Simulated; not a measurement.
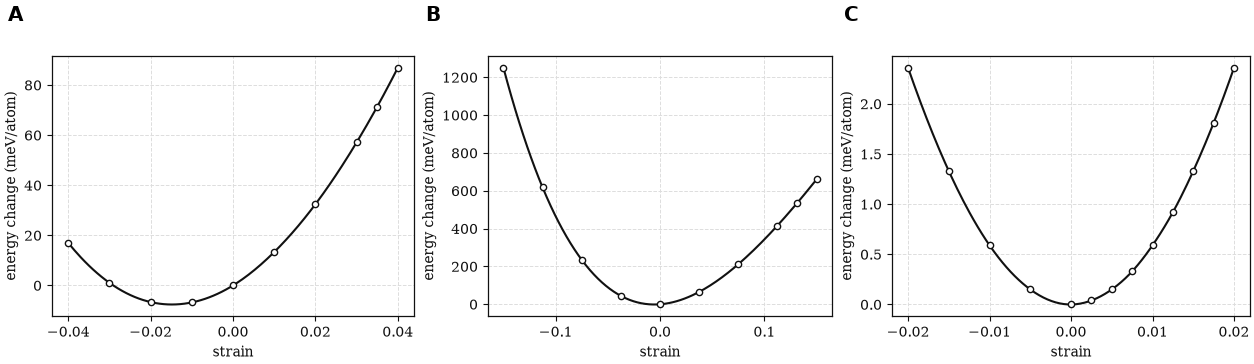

Each panel shows the energy change against strain for one of these solids: BN, P6_3mc (No. 186), 6.0 Å³/atom, strain pattern [1, 1, 0, 0, 0, 0]; Ge, Fd-3m (No. 227), 22.6 Å³/atom, strain pattern [0, 0, 0, 0, 0, 1]; Te₂W, P-6m2 (No. 187), 63.6 Å³/atom, strain pattern [1, 1, 0, 0, 0, 0].

Computed with an electronic-structure code: homogeneous strain of a crystal along one Voigt pattern with engineering shear, fractional coordinates fixed, by plane-wave density functional theory with PAW datasets, free energies less that of the undisturbed cell, pressure positive in compression; scalar-relativistic. Level: PBEsol, no spin polarisation.

Which panel belongs to which solid?

Answer. A is Te₂W (energy change from −6.78 meV/atom to 86.92 meV/atom); B is BN (energy change from 0 meV/atom to 1251 meV/atom); C is Ge (energy change from 0.00 meV/atom to 2.36 meV/atom).

For BN, limits of the calculation: reference crystal is not relaxed.

For Ge, limits of the calculation: reference crystal is not relaxed.

For Te₂W, limits of the calculation: coarse k mesh; cutoff under the advised one; reference crystal is not relaxed.

Run times: 29 of the runs behind this (PBEsol single point; inputs of 2 to 4 atoms) took 4.5 to 40 s of wall time each (median 6.6 s), on one thread of Intel Xeon at 2.5 GHz (Skylake/Cascade Lake) or Intel Xeon at 2.7 GHz. The hosts were shared, so the times are rough. The program was a development build.
